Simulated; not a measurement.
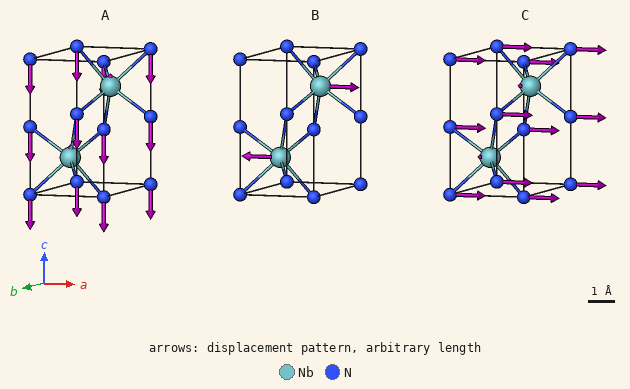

Three optical modes of solid NbN at the zone centre, in no order (one member of each degenerate set). The purple arrows give the relative displacements of the atoms. The picture is a ball-and-stick view of the cell of the calculation, seen from a free direction.

The calculation used DFT PBEsol, scalar-relativistic, plane waves, PAW. (plane-wave cutoff 420 eV; k-point mesh 18 × 18 × 8; occupations fermi dirac; smearing width 0.15 eV; no spin polarisation)

The frequencies depend somewhat on the k-mesh and the smearing.

Rank the modes by frequency, softest first.

B (177 cm⁻¹), C (458 cm⁻¹), A (631 cm⁻¹). B, E₂g: The N atoms stay at rest; all motion is along a; atoms of one kind move against one another, with no net shift of their sublattice. C, E₁u: The N sublattice moves against the Nb sublattice, along a; the kinetic energy is shared as N 87 %, Nb 13 %. A, A₂u: The N sublattice moves against the Nb sublattice, along c; the kinetic energy is shared as N 87 %, Nb 13 %. The crystal is metallic in this run.

Time and hardware: the PBEsol phonon run behind this took 5.1 min (wall time) on one thread of Arm Neoverse V2, with a peak memory of 2.1 GiB. Command: `dft run input.yaml --threads 1 --pin off --max-ram 4096MiB --backend cpu --events-out ev --progress --plain --runs-dir out`. The host was shared, and the program was a development build.
